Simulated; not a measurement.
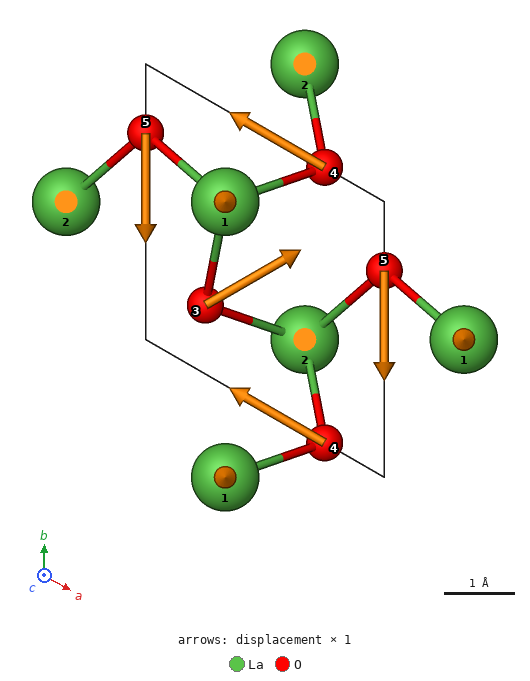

A relaxation of crystalline La$_{2}$O$_{3}$ (set up in P321) (coarse preliminary run). The starting structure is drawn; orange arrows show the displacements (the part carried along by the change of the cell is left out), at their true length.

The picture is a ball-and-stick view of the cell of the calculation, seen along the c axis.

The calculation used DFT PBE, scalar-relativistic, plane waves, PAW.

The input:
```yaml
crystal:
  lattice:
    - [3.94305603, 0.0, 0.0]
    - [-1.97152801, 3.41478669, 0.0]
    - [0.0, 0.0, 6.14033141]
  atoms:
    - { symbol: La, position: [0.3333333333, 0.6666666667, 0.25] }
    - { symbol: La, position: [0.6666666667, 0.3333333333, 0.75] }
    - { symbol: O, position: [0.25, 0.25, 0.0] }
    - { symbol: O, position: [0.75, 0.0, 0.0] }
    - { symbol: O, position: [0.0, 0.75, 0.0] }
basis:
  ecutwfc: 420
kpoints:
  mp_grid: { grid: [6, 6, 4] }
hamiltonian:
  xc: pbe
scf:
  occupations: { method: gaussian, width: 0.1 }
output:
  forces: true
  stress: true
  eigenvalues: true
relax:
  adjacent_minimum: "off"
  f_tol: 0.05
  max_steps: 80
  cell: { stress_tol: 0.5 }
```

Command:
```bash
dft run input.yaml --threads 8 --pin off --max-ram 14336MiB --backend cpu --events-out ev --progress --plain --runs-dir out
```

Atoms of which element are displaced furthest, and by how much?

Answer. Oxygen: up to 1.59 Å, against 0.82 Å for lanthanum.

What happened in the run?

Answer. The largest moves relative to the cell, 1.59 Å, are those of O3, O4 and O5. O4 goes along −a. By element the largest moves are O 1.59 Å, La 0.82 Å. Cell: a = b 3.943 → 6.356 Å (+61.2 %), c 6.140 → 3.291 Å (−46.4 %). Volume +39.3 %. Near-neighbour distances that change, for instance: O3–O4 1.707 → 5.504 Å, La1–La1 6.140 → 3.291 Å, La1–O3 4.845 → 2.465 Å, La1–O3 (another image) 2.150 → 2.465 Å. New near contacts form: La1–O3 (4.85 → 2.46 Å), La1–O4 (4.85 → 2.46 Å), La1–O5 (4.85 → 2.46 Å), La2–O3 (4.85 → 2.46 Å). Bond angles that change, for instance: La1–O3–La2 125.4° → 180.0°, O3–La1–O4 74.7° → 80.3°. The space group (tolerance 0.01 Å) goes from P321 (No. 150) to P6/mmm (No. 191). Over 28 accepted moves (32 points after the start) the energy falls by 13.630 eV per cell of the calculation. The largest force component goes from 7.7 to 0.0003 eV/Å. The pressure goes from 39.57 to 0.23 GPa. The line search rejected the trial step at point 10 of the run, counted from 0. The SCF was repeated 3 times at an unchanged geometry on a basis and grid sized afresh for the cell, which shifted the energy by 1.738 eV per cell of the calculation at most.

Time and hardware: the PBE cell relaxation behind this (5 atoms in its input) needed 39 s of wall time on 8 threads of Arm Neoverse V1, with a peak memory of 0.55 GiB. The host was shared, so the time is rough. The program was a development build.
